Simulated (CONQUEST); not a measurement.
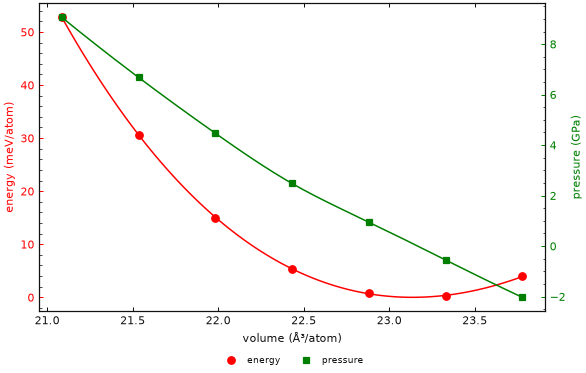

Computed with CONQUEST 1.3: DFT in numerical atomic orbitals with pseudopotentials, no spin polarisation; energies at scaled volumes of the given cell, shape and fractions fixed, counted from the fit's minimum, third-order Birch-Murnaghan fit. Level: PBEsol.

- k mesh: 7×5×4
- occupations: Fermi–Dirac
- smearing width: 0.05 eV
- potentials: PseudoDojo NC PBEsol
- program settings: basis DZP, grid points 36,60,60

Cell as given: a = 3.639 Å, b = 5.868 Å, c = 6.303 Å, α = 90.00°, β = 90.00°, γ = 90.00°; 6 atoms.

Figure. Energy and pressure against volume for SnS₂, space group P-3m1 (No. 164).

A third-order Birch–Murnaghan fit gives V0 = 23.14 Å³/atom, B0 = 74.8 GPa and B′ = 6.1. The energy is 52.75 meV/atom at volume 21.09 Å³/atom and 3.93 meV/atom at 23.78 Å³/atom; the lowest computed point is at volume 23.33 Å³/atom (0.27 meV/atom), in a single well. The pressure falls from 9.06 GPa at volume 21.09 Å³/atom to −2.03 GPa at 23.78 Å³/atom, and changes sign near 23.16 Å³/atom.

Caveats: shape and atomic fractions are frozen while scaling, which makes layered, chain and framework solids too stiff.

Cost: the PBEsol equation of state behind this took 4 min (wall time) on one thread of AMD EPYC 9R45 (Zen 5). The host was shared, so the time is rough.
